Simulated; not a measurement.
# GeSe2: a trial structure relaxed

Aim: relax GeSe2 from this start, structure listed in a database for this formula (I-42d, No. 122), and see where it ends.

Program: an electronic-structure code. Level of theory: DFT PBE, scalar-relativistic, plane waves, PAW. These are calculated values, not measurements.

## Step 1: Starting point

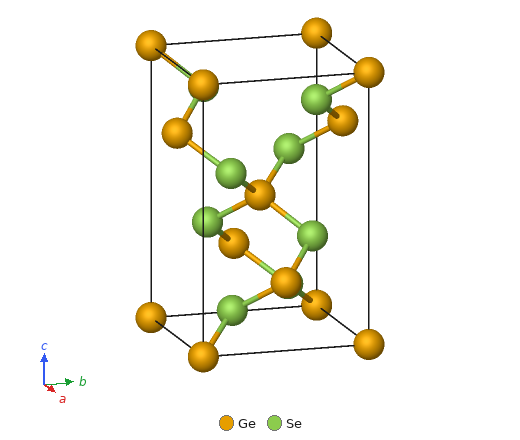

Start, viewed slightly off an axis; germanium amber, selenium green. Atoms on the faces are drawn again on the opposite ones. The cell drawn here is the conventional one.

Structure file:

```
CELL_PARAMETERS angstrom
-2.96832 2.96832 4.78565
2.96832 -2.96832 4.78565
2.96832 2.96832 -4.78565
ATOMIC_POSITIONS crystal
Ge 0.75000 0.25000 0.50000
Ge 0.00000 0.00000 0.00000
Se 0.63704 0.62500 0.51204
Se 0.37500 0.88704 0.01204
Se 0.87500 0.36296 0.98796
Se 0.11296 0.12500 0.48796
```

## Step 2: A first look at the start

Input file input.yaml:

```yaml
crystal:
  lattice:
    - [-2.9683150457, 2.9683150457, 4.7856540259]
    - [2.9683150457, -2.9683150457, 4.7856540259]
    - [2.9683150457, 2.9683150457, -4.7856540259]
  atoms:
    - { symbol: Ge, position: [0.75, 0.25, 0.5] }
    - { symbol: Ge, position: [0.0, 0.0, 0.0] }
    - { symbol: Se, position: [0.63704322, 0.625, 0.51204322] }
    - { symbol: Se, position: [0.375, 0.88704322, 0.01204322] }
    - { symbol: Se, position: [0.875, 0.36295678, 0.98795678] }
    - { symbol: Se, position: [0.11295678, 0.125, 0.48795678] }
basis:
  ecutwfc: 420
kpoints:
  mp_grid: { grid: [4, 4, 4] }
hamiltonian:
  xc: pbe
scf:
  occupations: { method: gaussian, width: 0.1 }
  lower_state_search: "off"
output:
  forces: true
  stress: true
  eigenvalues: true
```

Run with:

```console
$ dft run input.yaml --threads 1 --pin off --max-ram 2560MiB --backend cpu --events-out ev --progress --plain --runs-dir out
```

The log of the run:

```text
Warning: RAYON_NUM_THREADS=1 ignored (pool sized by the plan → 1); use --threads N
Engine: dft, aarch64-unknown-linux-gnu
Pseudopotentials: kind: paw
Pseudopotential: Ge, paw, valence charge 14, recommended cutoff 420 eV (normal), Ge.paw
Pseudopotential: Se, paw, valence charge 16, recommended cutoff 420 eV (normal), Se.paw
Functional definition: PBE
  parameter kappa = 0.804
  parameter beta = 0.06672455060314922
  exchange = pbe_x(kappa = kappa, mu = beta*pi^2/3)
  correlation = pbe_c(beta = beta)
Crystal: 6 atoms, lattice volume = 168.664 Å³
Basis set: ecut = 420 eV, 3283 PW (Γ), exchange–correlation on 90×90×90 points (8 copies of the dense FFT grid, shifted against one another)
Bands: 56, of which v1, the nominal top of the filled ones, is band 46 counted from 1 (45 counted from 0)
Symmetry: 8 space group operations
Space group: I-42d (ITA 122), of the structure as read, at distance tolerance 5.5e-5 Å
k-points: 13 of 64 (time reversal used)
Non-local potential: Ge, projectors of the file, l = 0: 2, l = 1: 2, l = 2: 3, l = 3: 1
Non-local potential: Se, projectors of the file, l = 0: 2, l = 1: 2, l = 2: 3, l = 3: 1
PAW form: soft (Blöchl's): semilocal exchange-correlation on the pseudo side does not see the compensation charge
PAW one-centre angular grid: Ge, 590 points (default); XC on 64 Gauss nodes
PAW one-centre angular grid: Se, 590 points (default); XC on 64 Gauss nodes
Initial density: superposition of atomic densities (neutral atoms: chi_scale 0, normalization atom), corrected by the library's trained network
Initial wavefunctions: pseudopotential atomic-orbital guess
Functional: x = pbe(κ = 0.804, μ = 0.2195149727645171), c = pbe(β = 0.06672455060314922)
SCF iter   1: F=—  HF=-30467.786856 eV  |F-HF|=—  |Δ(HF+E_count)|=         —  Δρ=1.09e-3  dr2=1.82e-3  ethr=1.77e-3  ⟨swp⟩=6.4  Hψ=2714  notcnv=0
preconditioner: auto → Resta (q_TF=auto, 2.466 Å⁻¹)  ε∞=3.5  [insulator: Δε(μ)=1.664 eV  Ē_g=10.268 eV  σ=0.100 eV  W_gap=1.00  n_scr=50 (ndim 8)  ℏωp=16.2 eV  f_vac=0.147  D(μ)=0.00/eV (n_scr^D=0)  ε∞_Penn≈3.5]
SCF iter   2: F=—  HF=-30467.786145 eV  |F-HF|=—  |Δ(HF+E_count)|=   7.11e-4  Δρ=7.09e-4  dr2=5.45e-4  ethr=1.98e-6  ⟨swp⟩=2.0  Hψ=1183  notcnv=0
SCF iter   3: F=—  HF=-30467.786286 eV  |F-HF|=—  |Δ(HF+E_count)|=   1.42e-4  Δρ=2.90e-4  dr2=1.02e-4  ethr=5.93e-7  ⟨swp⟩=2.0  Hψ=1025  notcnv=0
automatic band count: iteration 3 solves 54 bands in place of 56: the levels show a gap, and the empty bands left out lie too high to hold charge; the band table lists the bands solved (type scf.n_extra_bands for more)
SCF iter   4: F=—  HF=-30467.786443 eV  |F-HF|=—  |Δ(HF+E_count)|=   1.56e-4  Δρ=8.93e-5  dr2=9.89e-6  ethr=1.10e-7  ⟨swp⟩=2.0  Hψ=895  notcnv=0
SCF iter   5: F=—  HF=-30467.786486 eV  |F-HF|=—  |Δ(HF+E_count)|=   4.36e-5  Δρ=3.03e-5  dr2=1.33e-6  ethr=1.07e-8  ⟨swp⟩=2.0  Hψ=1025  notcnv=0
SCF iter   6: F=—  HF=-30467.786487 eV  |F-HF|=—  |Δ(HF+E_count)|=   6.86e-7  Δρ=9.06e-6  dr2=1.51e-7  ethr=1.44e-9  ⟨swp⟩=2.0  Hψ=1285  notcnv=0
SCF iter   7: F=-30467.786487 eV  HF=-30467.786487 eV  |F-HF|=2.56e-8  |Δ(HF+E_count)|=   1.11e-7  Δρ=3.12e-6  dr2=1.91e-8  ethr=1.09e-10  ⟨swp⟩=6.6  Hψ=2796  notcnv=0
SCF 1 converged in 7 iterations: F = -30467.786487 eV  dr2 = 1.91e-8
SCF converged after 7 iterations
Free energy (F): -30467.786487 eV
Harris-Foulkes:  -30467.786487 eV  (|F-HF|=2.56e-8)
Internal energy: -30467.786487 eV  (E = F + TS)
E sigma→0 (E₀):  -30467.786487 eV
Fermi energy:    6.362020 eV
--- Per-component energies (eV) ---
  E_band       = -2037.455251
  E_kinetic    = 694.135908
  E_local      = -16421.543349  (includes V_loc(G=0)·N_el)
  E_nonlocal   = -1542.817984
  E_hartree    = 7752.852742
  E_xc         = -566.188094
  E_vxc        = -519.386473  (∫ρ·V_xc dr)
  E_paw        = -11687.087839  (= ΣΔE_a)
  E_vpaw       = 246.443638  (= ΣTr[D̂ρ^β])
  E_aug_tail   = -0.001719  (compensation charges beyond the density's cutoff)
  E_ewald      = -8697.136150
  E_smearing   = -0.000000  (= −TS)
  E_closure    = 0.000000  (closes the sum)
  Σ components = -30467.786487   (vs F -30467.786487, Δ=0.00e0)
--- Forces (eV/Å), atoms counted from 1 ---
  atom   1  Ge     0.00000000     0.00000000    -0.00000000
  atom   2  Ge    -0.00000000     0.00000000    -0.00000000
  atom   3  Se    -0.00000000    -0.29152751    -0.00000000
  atom   4  Se    -0.29152751     0.00000000     0.00000000
  atom   5  Se     0.29152751    -0.00000000    -0.00000000
  atom   6  Se     0.00000000     0.29152751     0.00000000
  max |Σ_I F_I| component: 1.11e-16 eV/Å
--- Stress (GPa, compression-positive) ---
        2.240978      -0.000000      -0.000000
       -0.000000       2.240978       0.000000
       -0.000000       0.000000       1.717685
  P = ⅓ Tr σ = 2.0665 GPa (20.665 kbar)
--- Band table (eV; the first three rows and the last of 13) ---
  k-point 0: bands = ["-41.5505", "-41.5505", "-41.5504", "-41.5504", "-41.5502", "-41.5501", "-41.5500", "-41.5500", "-41.4027", "-41.4025", "-41.4025", "-41.4024", "-41.3463", "-41.3462", "-41.3461", "-41.3461", "-41.3164", "-41.3164", "-41.3164", "-41.3164", "-19.1771", "-19.1665", "-19.1665", "-19.1646", "-19.1529", "-19.1529", "-19.1328", "-19.1328", "-19.1287", "-19.1277", "-8.5843", "-6.6630", "-6.6630", "-6.2819", "-3.4819", "-0.3291", "1.0641", "1.0641", "1.8972", "2.2663", "3.7210", "3.7210", "3.7358", "5.1695", "5.1695", "5.5324", "7.3414", "8.0157", "8.1929", "10.0025", "10.0025", "10.5170", "12.2794", "12.3878"]
  k-point 1: bands = ["-41.5506", "-41.5505", "-41.5505", "-41.5503", "-41.5502", "-41.5501", "-41.5500", "-41.5500", "-41.4026", "-41.4025", "-41.4025", "-41.4024", "-41.3463", "-41.3462", "-41.3462", "-41.3462", "-41.3165", "-41.3165", "-41.3164", "-41.3163", "-19.1761", "-19.1695", "-19.1644", "-19.1619", "-19.1548", "-19.1546", "-19.1322", "-19.1316", "-19.1293", "-19.1282", "-8.3246", "-7.0118", "-6.7274", "-6.4227", "-3.0394", "-0.9819", "1.3118", "1.6620", "2.0599", "2.3027", "3.5593", "3.8293", "4.1813", "4.6795", "4.9340", "5.0381", "7.8895", "8.0559", "9.0728", "9.8307", "10.2842", "10.4082", "11.1074", "12.0003"]
  k-point 2: bands = ["-41.5505", "-41.5505", "-41.5503", "-41.5503", "-41.5502", "-41.5502", "-41.5500", "-41.5500", "-41.4025", "-41.4025", "-41.4025", "-41.4025", "-41.3462", "-41.3462", "-41.3462", "-41.3462", "-41.3165", "-41.3165", "-41.3163", "-41.3163", "-19.1733", "-19.1733", "-19.1599", "-19.1599", "-19.1578", "-19.1578", "-19.1307", "-19.1307", "-19.1295", "-19.1295", "-7.6860", "-7.6860", "-6.6925", "-6.6925", "-2.0735", "-2.0735", "1.7474", "1.7474", "2.3961", "2.3961", "3.4740", "3.4740", "4.6457", "4.6457", "5.2542", "5.2542", "7.4887", "7.4887", "9.3467", "9.3467", "10.0457", "10.0457", "11.4913", "11.4913"]
  k-point 12: bands = ["-41.5506", "-41.5506", "-41.5503", "-41.5503", "-41.5501", "-41.5501", "-41.5500", "-41.5500", "-41.4025", "-41.4025", "-41.4025", "-41.4025", "-41.3463", "-41.3463", "-41.3461", "-41.3461", "-41.3164", "-41.3164", "-41.3164", "-41.3164", "-19.1707", "-19.1707", "-19.1680", "-19.1680", "-19.1513", "-19.1513", "-19.1320", "-19.1320", "-19.1291", "-19.1291", "-7.6945", "-7.6945", "-6.7231", "-6.7231", "-1.9515", "-1.9515", "1.8246", "1.8246", "3.2782", "3.2782", "3.4259", "3.4259", "3.6263", "3.6263", "5.0868", "5.0868", "7.1957", "7.1957", "8.5192", "8.5192", "10.1679", "10.1679", "12.2323", "12.2323"]
```

It took 9.5 s on 1 thread of Arm Neoverse V1, shared host; peak memory 0.41 GiB.

From the probe: pressure 2.1 GPa, largest force 0.29 eV/Å, gap on this mesh 1.66 eV. By this gap the next run takes a mesh of 6×6×6 and a smearing of 0.02 eV.

[end of part 1 of 2]
